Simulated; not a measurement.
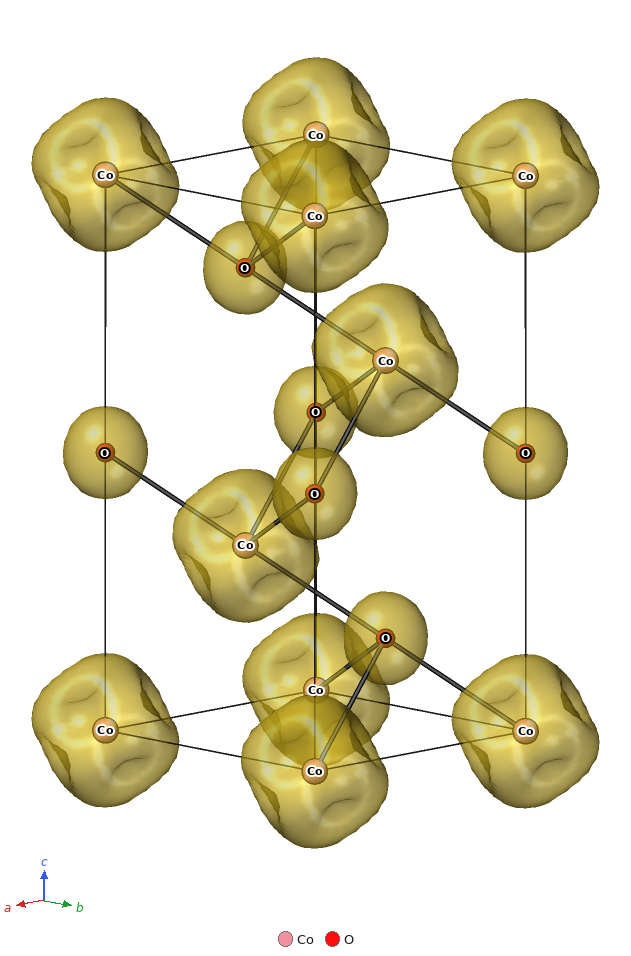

Figure 1: CoO. Isosurface of the magnetisation density (up minus down) at +0.15 e/Å³ (yellow), seen at an oblique angle. Sticks mark near contacts.

Space group R-3m; a cell that goes back to a database of computed crystals (as listed there, or changed since), not necessarily the ambient phase; computed pressure about 15 GPa in this cell; spin-polarised.

Computed with Kohn-Sham DFT of a periodic cell, r2SCAN, built-in PAW.

In a PAW calculation such maps are meaningful between the atoms, not at the nuclei.

> Which atoms carry the moments, and with what signs?

The largest spin moments sit on Co: +2.6 μB (×3) in one cell of 6 atoms, with smaller moments on other sites: O (up to +0.29 μB): parallel main moments, as they must be, since the calculation's own cell holds one magnetic site. The cell of the calculation (2 atoms) carries 3.0 μB of net spin moment.

The r2SCAN single point behind this (2 atoms in its input) took 21 s of wall time on 2 threads of Arm Neoverse V2, with a peak memory of 0.74 GiB. The host was shared with other jobs. The program was a development build.
